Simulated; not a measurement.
# PtS$_{2}$: a changed input and its effect

System: PtS$_{2}$ (P-3m1, 3 atoms in the cell).
Method of the first run: DFT, PBE, plane waves, PAW, no spin polarisation.

The structure derives from an entry of the Crystallography Open Database. The geometry comes from this level: r2scan-rvv10 (a point of a series of volumes). Text and figures count atoms from 1; the logs count them from 0 in places.

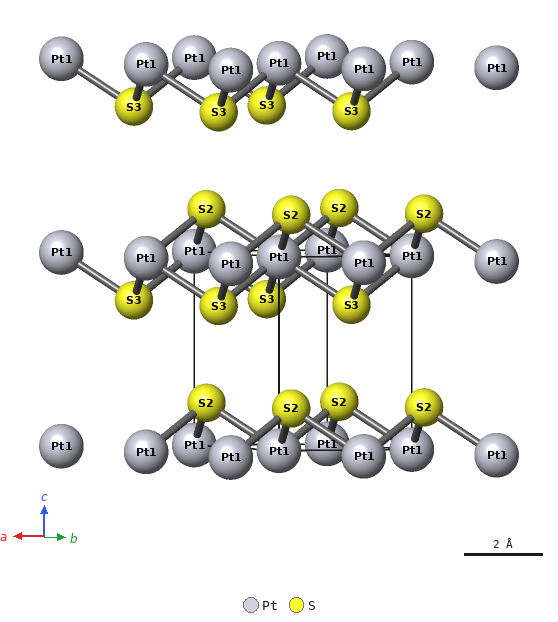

The input geometry (ball-and-stick view of the cell of the calculation, repeated 2 × 2 × 2, seen at an oblique angle; atoms are numbered from 1 in the order of the input). Near neighbours in the crystal (not all of them lie inside the picture): Pt has 6 S at 2.32 Å; S has 3 Pt at 2.32 Å.

### The input, the first run
```yaml
crystal:
  lattice:
    - [3.4552425001, 0.0, 0.0]
    - [-1.7276212501, 2.9923277814, 0.0]
    - [0.0, 0.0, 4.9824078019]
  atoms:
    - { symbol: Pt, position: [0.0, 0.0, 0.0] }
    - { symbol: S, position: [0.3333333333, 0.6666666667, 0.2392542178] }
    - { symbol: S, position: [0.6666666667, 0.3333333333, 0.7607457822] }
kpoints:
  mp_grid: { grid: [6, 6, 2] }
hamiltonian:
  xc: pbe
scf:
  occupations: { method: fermi_dirac, width: 0.02 }
  n_extra_bands: 4
output:
  forces: true
  stress: true
  eigenvalues: true
basis:
  ecutwfc: 260
```

Launched with:
```bash
dft run input.yaml --threads 2 --pin off --max-ram 3686MiB --backend cpu --events-out ev --progress --plain --runs-dir out
```

Hardware: 2 threads of Arm Neoverse V1, 24 GiB of memory available, shared host.

### Output, shortened to warnings, some set-up lines, iterations and results (the first run)
```
Warning: basis.ecutwfc = 260 eV is below the records' recommended 420 eV, and the density's cutoff is lower with it unless basis.ecutrho_ratio is high enough to keep the records' density cutoff: compare with a run at a higher cutoff
Basis set: ecut = 260 eV, 487 PW (Γ), exchange–correlation on 40×40×54 points (8 copies of the dense FFT grid, shifted against one another)
Symmetry: 12 space group operations
k-points: 14 of 72
Initial density: superposition of atomic densities (neutral atoms: chi_scale 0, normalization atom), corrected by the library's trained network
[...]
SCF iter   1: F=—  HF=-14326.697033 eV  |F-HF|=—  |Δ(HF+E_count)|=         —  Δρ=1.93e-2  dr2=8.26e-2  ethr=1.77e-3  ⟨swp⟩=5.9  Hψ=1348  notcnv=0
SCF iter   2: F=—  HF=-14326.678158 eV  |F-HF|=—  |Δ(HF+E_count)|=   1.89e-2  Δρ=8.42e-3  dr2=1.37e-2  ethr=2.75e-4  ⟨swp⟩=2.9  Hψ=625  notcnv=0
SCF iter   3: F=—  HF=-14326.676453 eV  |F-HF|=—  |Δ(HF+E_count)|=   1.70e-3  Δρ=3.88e-3  dr2=2.43e-3  ethr=4.58e-5  ⟨swp⟩=2.2  Hψ=356  notcnv=0
SCF iter   4: F=—  HF=-14326.676334 eV  |F-HF|=—  |Δ(HF+E_count)|=   1.19e-4  Δρ=3.02e-4  dr2=4.97e-5  ethr=8.10e-6  ⟨swp⟩=2.0  Hψ=532  notcnv=0
SCF iter   5: F=—  HF=-14326.676628 eV  |F-HF|=—  |Δ(HF+E_count)|=   2.94e-4  Δρ=6.15e-5  dr2=2.42e-6  ethr=1.66e-7  ⟨swp⟩=2.0  Hψ=386  notcnv=0
SCF iter   6: F=—  HF=-14326.676630 eV  |F-HF|=—  |Δ(HF+E_count)|=   2.14e-6  Δρ=1.42e-5  dr2=1.40e-7  ethr=8.06e-9  ⟨swp⟩=2.0  Hψ=418  notcnv=0
SCF iter   7: F=-14326.676630 eV  HF=-14326.676630 eV  |F-HF|=6.05e-9  |Δ(HF+E_count)|=   1.00e-7  Δρ=2.72e-6  dr2=6.80e-9  ethr=3.33e-10  ⟨swp⟩=4.5  Hψ=916  notcnv=0
SCF 1 converged in 7 iterations: F = -14326.676630 eV  dr2 = 6.80e-9
SCF converged after 7 iterations
Free energy (F): -14326.676630 eV
Harris-Foulkes:  -14326.676630 eV  (|F-HF|=6.05e-9)
Internal energy: -14326.676630 eV  (E = F + TS)
E sigma→0 (E₀):  -14326.676630 eV
Fermi energy:    12.549737 eV
--- Per-component energies (eV) ---
  E_band       = -293.575513
  E_kinetic    = 863.625092
  E_local      = -3008.618166  (includes V_loc(G=0)·N_el)
  E_nonlocal   = 247.860102
  E_hartree    = 1190.942579
  E_xc         = -460.161446
  E_vxc        = -483.366894  (∫ρ·V_xc dr)
  E_paw        = -10651.419961  (= ΣΔE_a)
  E_vpaw       = -294.957807  (= ΣTr[D̂ρ^β])
  E_aug_tail   = 0.000888  (compensation charges beyond the density's cutoff)
  E_ewald      = -2508.905719
  E_smearing   = -0.000000  (= −TS)
  E_closure    = -0.000000  (closes the sum)
  Σ components = -14326.676630   (vs F -14326.676630, Δ=0.00e0)
--- Forces (eV/Å), atoms counted from 1 ---
  atom   1  Pt     0.00000000     0.00000000     0.00000000
  atom   2  S      0.00000000    -0.00000000     1.40003903
  atom   3  S     -0.00000000     0.00000000    -1.40003903
  max |Σ_I F_I| component: 9.25e-18 eV/Å
--- Stress (GPa, compression-positive) ---
       21.323647       0.000000       0.000000
        0.000000      21.323647       0.000000
        0.000000       0.000000      14.741837
  P = ⅓ Tr σ = 19.1297 GPa (191.297 kbar)
```

The input of the second run differs as follows (lines with − go, lines with + come):
```diff
-    - [3.4552425001, 0.0, 0.0]
-    - [-1.7276212501, 2.9923277814, 0.0]
-    - [0.0, 0.0, 4.9824078019]
+    - [3.5046097771, 0.0, 0.0]
+    - [-1.7523048885, 3.0350810973, 0.0]
+    - [0.0, 0.0, 5.0535946739]
```

What does this change do to the results?

With the same functional and potentials, the second run lies 82.4 meV per atom lower. The gap on the mesh goes from 0.95 to 0.88 eV. The pressure goes from 19.13 to 11.07 GPa. The largest force goes from 1.400 to 0.753 eV/Å. The volume per atom goes from 17.17 to 17.92 Å³. The cell is scaled evenly with the atoms at fixed fractional positions, so −ΔP/Δ ln V estimates the bulk modulus midway between the two volumes: about 190 GPa. The number of SCF iterations is the same.

### Output, shortened to warnings, some set-up lines, iterations and results (the second run)
```
Warning: basis.ecutwfc = 260 eV is below the records' recommended 420 eV, and the density's cutoff is lower with it unless basis.ecutrho_ratio is high enough to keep the records' density cutoff: compare with a run at a higher cutoff
Basis set: ecut = 260 eV, 487 PW (Γ), exchange–correlation on 40×40×54 points (8 copies of the dense FFT grid, shifted against one another)
Symmetry: 12 space group operations
k-points: 14 of 72
Initial density: superposition of atomic densities (neutral atoms: chi_scale 0, normalization atom), corrected by the library's trained network
[...]
SCF iter   1: F=—  HF=-14326.942439 eV  |F-HF|=—  |Δ(HF+E_count)|=         —  Δρ=1.84e-2  dr2=7.85e-2  ethr=1.77e-3  ⟨swp⟩=6.1  Hψ=1342  notcnv=0
SCF iter   2: F=—  HF=-14326.925187 eV  |F-HF|=—  |Δ(HF+E_count)|=   1.73e-2  Δρ=8.08e-3  dr2=1.35e-2  ethr=2.62e-4  ⟨swp⟩=2.9  Hψ=635  notcnv=0
SCF iter   3: F=—  HF=-14326.923592 eV  |F-HF|=—  |Δ(HF+E_count)|=   1.60e-3  Δρ=3.79e-3  dr2=2.28e-3  ethr=4.50e-5  ⟨swp⟩=2.0  Hψ=304  notcnv=0
SCF iter   4: F=—  HF=-14326.923507 eV  |F-HF|=—  |Δ(HF+E_count)|=   8.48e-5  Δρ=3.08e-4  dr2=5.29e-5  ethr=7.61e-6  ⟨swp⟩=2.0  Hψ=532  notcnv=0
SCF iter   5: F=—  HF=-14326.923857 eV  |F-HF|=—  |Δ(HF+E_count)|=   3.50e-4  Δρ=5.92e-5  dr2=2.36e-6  ethr=1.76e-7  ⟨swp⟩=2.0  Hψ=386  notcnv=0
SCF iter   6: F=—  HF=-14326.923859 eV  |F-HF|=—  |Δ(HF+E_count)|=   2.03e-6  Δρ=1.42e-5  dr2=1.66e-7  ethr=7.88e-9  ⟨swp⟩=2.0  Hψ=417  notcnv=0
SCF iter   7: F=-14326.923859 eV  HF=-14326.923859 eV  |F-HF|=4.65e-9  |Δ(HF+E_count)|=   1.18e-7  Δρ=2.70e-6  dr2=7.78e-9  ethr=3.33e-10  ⟨swp⟩=4.6  Hψ=957  notcnv=0
SCF 1 converged in 7 iterations: F = -14326.923859 eV  dr2 = 7.78e-9
SCF converged after 7 iterations
Free energy (F): -14326.923859 eV
Harris-Foulkes:  -14326.923859 eV  (|F-HF|=4.65e-9)
Internal energy: -14326.923859 eV  (E = F + TS)
E sigma→0 (E₀):  -14326.923859 eV
Fermi energy:    11.727646 eV
--- Per-component energies (eV) ---
  E_band       = -311.446744
  E_kinetic    = 859.567183
  E_local      = -3059.055007  (includes V_loc(G=0)·N_el)
  E_nonlocal   = 247.989669
  E_hartree    = 1208.086848
  E_xc         = -458.692654
  E_vxc        = -481.385909  (∫ρ·V_xc dr)
  E_paw        = -10651.256567  (= ΣΔE_a)
  E_vpaw       = -294.732865  (= ΣTr[D̂ρ^β])
  E_aug_tail   = 0.000981  (compensation charges beyond the density's cutoff)
  E_ewald      = -2473.564311
  E_smearing   = -0.000000  (= −TS)
  E_closure    = 0.000000  (closes the sum)
  Σ components = -14326.923859   (vs F -14326.923859, Δ=0.00e0)
--- Forces (eV/Å), atoms counted from 1 ---
  atom   1  Pt     0.00000000     0.00000000    -0.00000000
  atom   2  S      0.00000000     0.00000000     0.75345906
  atom   3  S      0.00000000    -0.00000000    -0.75345906
  max |Σ_I F_I| component: 2.65e-31 eV/Å
--- Stress (GPa, compression-positive) ---
       12.477167      -0.000000      -0.000000
       -0.000000      12.477167      -0.000000
        0.000000      -0.000000       8.265705
  P = ⅓ Tr σ = 11.0733 GPa (110.733 kbar)
```

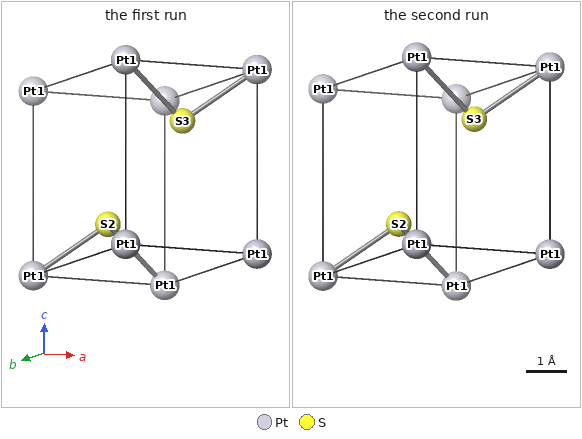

The two input geometries at one scale (ball-and-stick view of the cell of the calculation, seen at an oblique angle). No atom moves by more than 0.005 Å relative to the cell. The volume changes by +4.3 %, with a = b 3.455 → 3.505 Å (+1.4 %), c 4.982 → 5.054 Å (+1.4 %). Among the contacts that change: Pt1–S2 2.324 → 2.357 Å.

### The two runs side by side

| quantity | the first run | the second run |
| --- | --- | --- |
| outcome | converged | converged |
| free energy per atom (eV) | −4775.5589 | −4775.6413 |
| gap on the mesh (eV) | 0.95 | 0.88 |
| pressure (GPa) | 19.13 | 11.07 |
| volume per atom (Å³) | 17.17 | 17.92 |
| largest force (eV/Å) | 1.400 | 0.753 |
| SCF iterations | 7 | 7 |
| irreducible k-points | 14 | 14 |
| plane waves at Γ | 487 | 487 |

For both runs: Warnings: the cutoff is below the recommended one. Spin–orbit coupling is left out, which matters for Pt. For the first run: The k-point mesh may be coarse for a cell of this size, so the results may not be converged.
